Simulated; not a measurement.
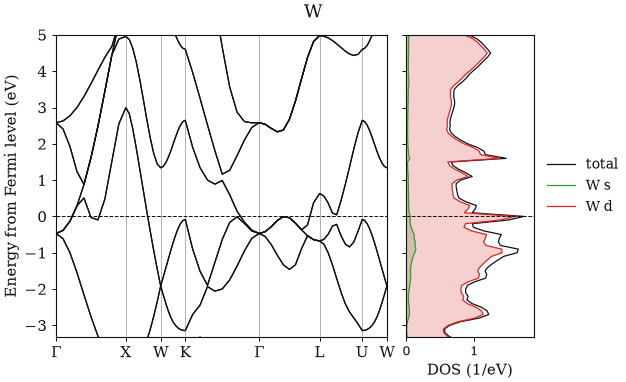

Band structure and density of states. Energies are counted from the Fermi level. The path runs straight from each named point to the next. The partial curves are projected on atomic shells.

**What lattice type does the k path imply?**

A face-centred cubic lattice: the path Γ–X–W–K–Γ–L–U–W runs through the special points of its Brillouin zone.

System: fcc W, space group Fm-3m, 1 atom in the primitive cell.

```cif
data_structure
_symmetry_space_group_name_H-M 'Fm-3m'
_symmetry_Int_Tables_number 225
_cell_length_a 4.0600
_cell_length_b 4.0600
_cell_length_c 4.0600
_cell_angle_alpha 90.000
_cell_angle_beta 90.000
_cell_angle_gamma 90.000
_cell_volume 66.92
loop_
_atom_site_label
_atom_site_type_symbol
_atom_site_symmetry_multiplicity
_atom_site_Wyckoff_symbol
_atom_site_fract_x
_atom_site_fract_y
_atom_site_fract_z
_atom_site_occupancy
W1 W 4 a 0.00000 0.00000 0.00000 1
```

Method: RPBE, all-electron LAPW, point nuclei, non-collinear spin, ferromagnetic start that ends with little or no moment, no spin-orbit coupling, 8×8×8 k mesh in the self-consistent step, Gaussian smearing of 0.05 eV.

**Does this material conduct, going by its bands?**

A metal: bands cross the Fermi level along this path.

**What is the density of states at the Fermi level?**

The density of states at the Fermi level is about 1.2 per eV and cell (mean within 0.25 eV).

**What carries the states at the Fermi level?**

By projected weight, the states within 0.3 eV of the Fermi level are W d almost alone.

The density of states comes from the program's own step for it, whose mesh and broadening can differ from those of the self-consistent step. Spin-orbit coupling is left out, which matters for W. The k mesh is thin for a metal, so its Fermi level is uncertain by some hundredths of an eV. This isn't the form of W at room conditions, which is bcc. The k mesh is thin for a density of states, so fine features aren't converged. Bands are joined in order of energy, so crossings between the computed points show as kinks or gaps.

Cost: the run behind this took 30 s on one thread of Intel Xeon 6975P-C (Granite Rapids), with a peak memory of 0.52 GiB. The command was `dft run input.yaml --threads 1 --pin off --max-ram 2560MiB --backend cpu --events-out ev --progress --plain --runs-dir out`. The host was shared, so the time is rough. The program was a development build.
